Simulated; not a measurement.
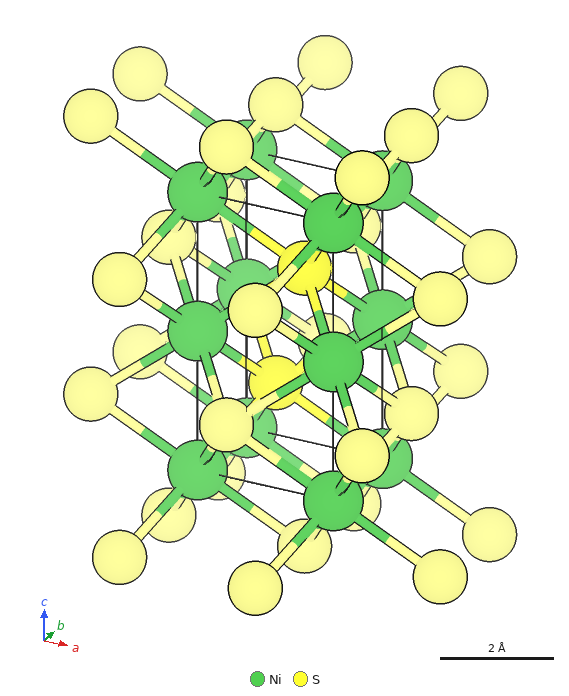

The figure gives a ball-and-stick picture of the atoms, viewed slightly off an axis. One conventional unit cell is framed, with atoms on its boundary repeated. Bonded atoms from the next cells complete the picture, in fainter colours. Cell: a = 3.41 Å, b = 3.41 Å, c = 5.07 Å, α = 90.00°, β = 90.00°, γ = 120.00°.

The initial geometry was a structure as deposited in the Crystallography Open Database. Earlier steps of the study may have refined or changed the cell and positions. The program was used for an electronic-structure calculation on it.

> Describe the arrangement of the atoms.

The solid is NiS. The lattice is primitive hexagonal and the space group P6_3/mmc (No. 194). The prototype is nickel arsenide (NiAs) type. Content of the cell: 2 Ni, 2 S (Z = 2). Ni sits among six S in an octahedral arrangement at about 2.3 Å. The coordination shell of S holds six Ni in a distorted trigonal prismatic arrangement at about 2.3 Å. Some metal-metal contacts may not be counted. The bonds build a three-dimensional framework.

Level of theory and settings: DFT PBEsol, scalar-relativistic, plane waves, PAW, a cutoff energy of 420 eV, k-points on a 12×12×8 grid, Gaussian smearing of 0.1 eV, no spin polarisation (a spin-restricted run, not always the ground state).

> Is it conducting or gapped at this level?

No gap: in this calculation bands cross the Fermi level.

> State the Bader charges by element.

Ni +0.51 e; S -0.51 e.

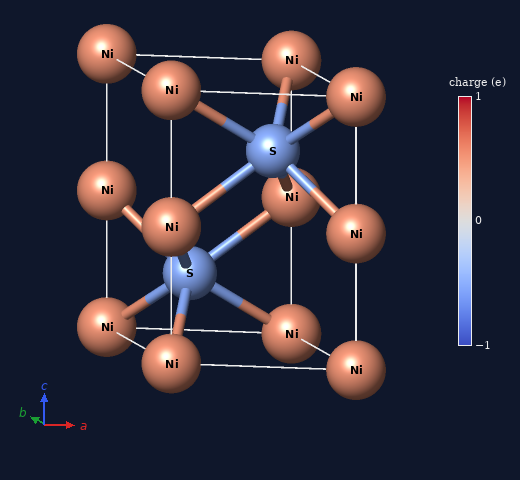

The atoms coloured by those charges. The run's cell of 4 atoms is drawn.

> Do the forces and the stress vanish for this geometry?

Yes. All forces vanish to within 0.01 eV/Å. The pressure is 0.0 GPa, close to zero.

Cost: a run of the PBEsol single point behind this (4 atoms in its input) took 2.3 min (wall time) on one thread of AMD EPYC (Zen 3), with a peak memory of 0.52 GiB. Launch command: `dft run input.yaml --threads 1 --pin off --max-ram 2560MiB --backend cpu --events-out ev --progress --plain --runs-dir out`. The host was shared, and the program was a development build.
